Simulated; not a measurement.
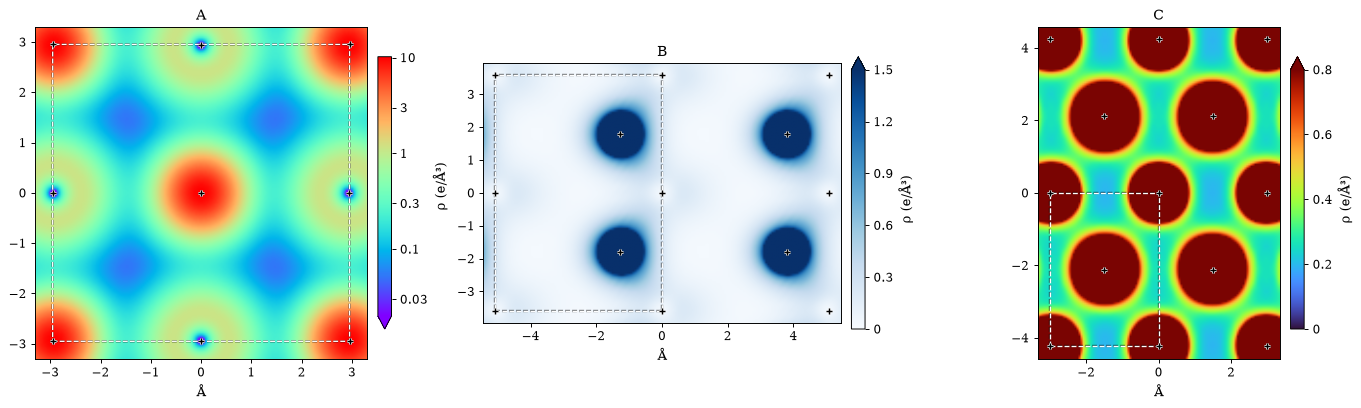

The valence charge density (pseudo) of 3 systems, each on a plane through atoms (crosses mark nuclei in the plane).

Level of theory: DFT PBEsol, scalar-relativistic, plane waves, PAW.

System 1: FeRh, the (011) plane of the conventional cell. Space group Pm-3m; computed pressure about −6 GPa in this cell; spin-polarised.

```cif
data_structure
_symmetry_space_group_name_H-M 'P 1'
_symmetry_Int_Tables_number 1
_cell_length_a 2.9930
_cell_length_b 2.9930
_cell_length_c 2.9930
_cell_angle_alpha 90.000
_cell_angle_beta 90.000
_cell_angle_gamma 90.000
_cell_volume 26.81
loop_
_atom_site_label
_atom_site_type_symbol
_atom_site_fract_x
_atom_site_fract_y
_atom_site_fract_z
_atom_site_occupancy
Fe1 Fe 0.00000 0.00000 0.00000 1
Rh1 Rh 0.50000 0.50000 0.50000 1
```

System 2: PbS, the (010) plane of the conventional cell. Space group Fm-3m; a cell that goes back to a database of computed crystals (as listed there, or changed since), not necessarily the ambient phase.

```xyz
8
Lattice="4.1739 -2.4098 3.4084 0.0000 4.8196 3.4084 -4.1739 -2.4098 3.4084" Properties=species:S:1:pos:R:3 pbc="T T T"
Pb   -2.0870   -1.2049    1.7042
Pb    2.0870   -1.2049    1.7042
Pb    0.0000    2.4098    1.7042
Pb    0.0000    0.0000    5.1127
S    -2.0870   -1.2049    6.8128
S     2.0870   -1.2049    6.8128
S     0.0000    2.4098    6.8128
S     0.0000    0.0000   10.2212
```

System 3: BeSe, the (110) plane of the conventional cell. Space group F-43m; computed pressure about 2 GPa in this cell.

```
Be Se
1.0
     5.08776    0.00000    0.00000
     0.00000    0.00000   -5.08776
     0.00000    5.08776    0.00000
Be Se
4 4
Direct
  0.50000 0.50000 0.00000
  0.00000 0.50000 0.50000
  0.00000 0.00000 0.00000
  0.50000 0.00000 0.50000
  0.75000 0.75000 0.25000
  0.25000 0.75000 0.75000
  0.25000 0.25000 0.25000
  0.75000 0.25000 0.75000
```

**Which map belongs to which system?**

Panel A is system 2, PbS: the plane holds Pb and S. Pb–S (2.95 Å): ρ is about 0.23 e/Å³ halfway. Panel B is system 3, BeSe: the plane holds Be and Se. Be–Se (2.20 Å): ρ at the midpoint is about 0.62 e/Å³. Panel C is system 1, FeRh: the plane holds Fe and Rh. Fe–Rh (2.59 Å): the density is about 0.36 e/Å³ at the midpoint.

Wall time of the runs with 2 atoms in the input: PBEsol single point, 48 s; PBEsol cell relaxation (2 runs), 16 s to 3.1 min each. They ran on one thread of Arm Neoverse N1 (where recorded). Launch command: `dft run input.yaml --threads 1 --pin off --max-ram 1228MiB --backend cpu --events-out ev --progress --plain --runs-dir out`. Each time covers all that its run computed. Some hosts were shared with other jobs. The program was a development build.
